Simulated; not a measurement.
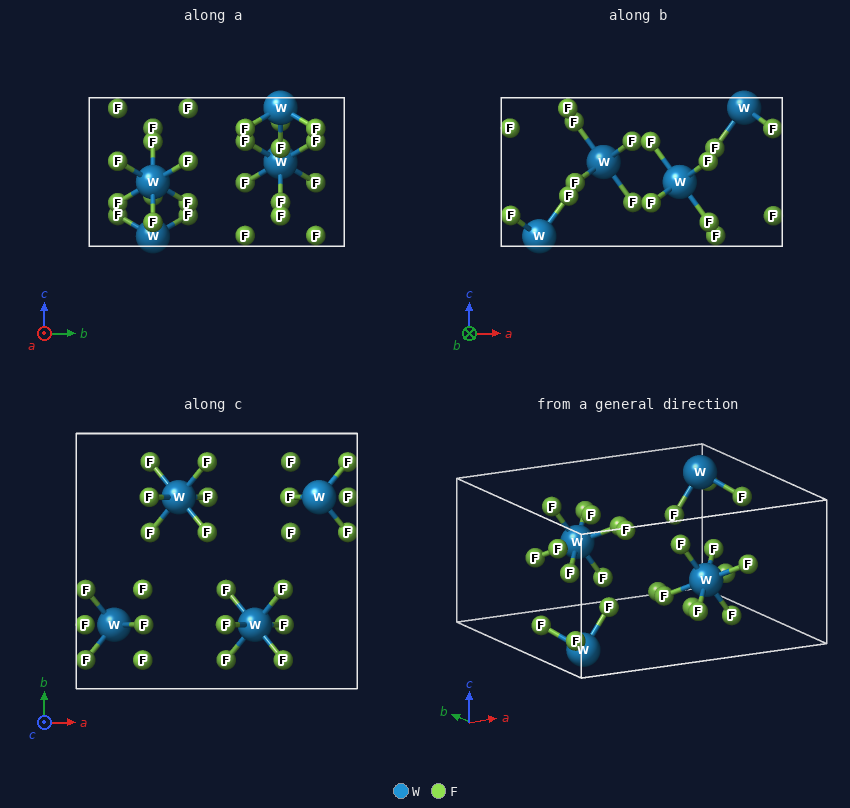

Ball-and-stick representation of a periodic structure, projected along the a axis, along the b axis, along the c axis and from a general direction. Lines trace the edges of the conventional unit cell.

The cell measures a = 10.452 Å, b = 9.488 Å, c = 5.523 Å, α = 90.00°, β = 90.00°, γ = 90.00°.

**What is the chemical formula?**

WF6. The cell holds 4 W, 24 F, counting shared atoms by their share.

**What are the neighbours of W?**

Six F in an octahedral arrangement at about 1.9 Å.

**How many neighbours does F have, and of what kind?**

Each F has one W at about 1.9 Å.

**In how many dimensions do the bonds extend?**

The bonds build separate WF6 groups.

Its origin is a structure listed in the Materials Project. It is drawn as it came out of a relaxation with DFT PBE, scalar-relativistic, plane waves, PAW.

Time and hardware: the PBE cell relaxation behind this (28 atoms in its input) needed 90 s (wall time) on 4 threads of Intel Xeon Platinum 8488C (Sapphire Rapids), with a peak memory of 2.6 GiB. The host was shared, so the time is rough. The program was a development build.
